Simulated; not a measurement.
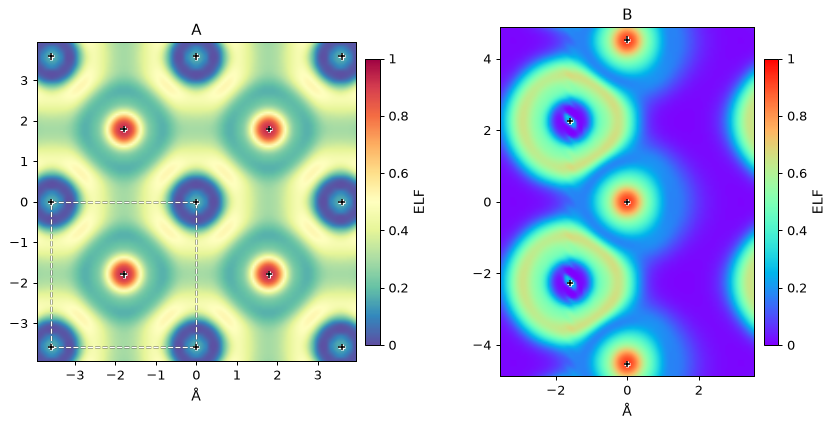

The electron localisation function of 2 systems, each on a plane through atoms (crosses mark nuclei in the plane).

Theory: DFT LDA, scalar-relativistic, plane waves, PAW.

System 1: CdTe, the (011) plane of the conventional cell. Space group F-43m.

```yaml
crystal:
  lattice:
    - [6.41000, 0.00000, 0.00000]
    - [0.00000, 0.00000, -6.41000]
    - [0.00000, 6.41000, 0.00000]
  atoms:
    - { symbol: Cd, position: [0.50000, 0.50000, 0.00000] }
    - { symbol: Cd, position: [0.00000, 0.50000, 0.50000] }
    - { symbol: Cd, position: [0.00000, 0.00000, 0.00000] }
    - { symbol: Cd, position: [0.50000, 0.00000, 0.50000] }
    - { symbol: Te, position: [0.75000, 0.75000, 0.25000] }
    - { symbol: Te, position: [0.25000, 0.75000, 0.75000] }
    - { symbol: Te, position: [0.25000, 0.25000, 0.25000] }
    - { symbol: Te, position: [0.75000, 0.25000, 0.75000] }
```

System 2: AlCu3, the (001) plane of the conventional cell. Space group Pm-3m; a cell that goes back to a database of computed crystals (as listed there, or changed since), not necessarily the ambient phase; computed without spin polarisation.

```cif
data_structure
_symmetry_space_group_name_H-M 'P 1'
_symmetry_Int_Tables_number 1
_cell_length_a 3.5892
_cell_length_b 3.5892
_cell_length_c 3.5892
_cell_angle_alpha 90.000
_cell_angle_beta 90.000
_cell_angle_gamma 90.000
_cell_volume 46.24
loop_
_atom_site_label
_atom_site_type_symbol
_atom_site_fract_x
_atom_site_fract_y
_atom_site_fract_z
_atom_site_occupancy
Al1 Al 0.00000 0.00000 0.00000 1
Cu1 Cu 0.50000 0.50000 0.00000 1
Cu2 Cu 0.50000 0.00000 0.50000 1
Cu3 Cu 0.00000 0.50000 0.50000 1
```

Match each panel to its system.

Panel A is system 2, AlCu3: the plane holds Al and Cu. Al–Cu (2.54 Å): the ELF is about 0.40 at the midpoint. Panel B is system 1, CdTe: the plane holds Cd and Te. Cd–Te (2.78 Å): the ELF is about 0.50 at the midpoint and 0.20 at its lowest between the atoms.

Of two timed runs behind this (LDA cell relaxation; inputs of 2 to 4 atoms), the shorter took 19 s of wall time and the longer 53 s, on one thread of AMD EPYC 7571 or Intel Xeon Platinum 8488C (Sapphire Rapids). Launch command: `dft run input.yaml --threads 1 --pin off --max-ram 3072MiB --backend cpu --events-out ev --progress --plain --runs-dir out`. The hosts were shared with other jobs. The program was a development build.
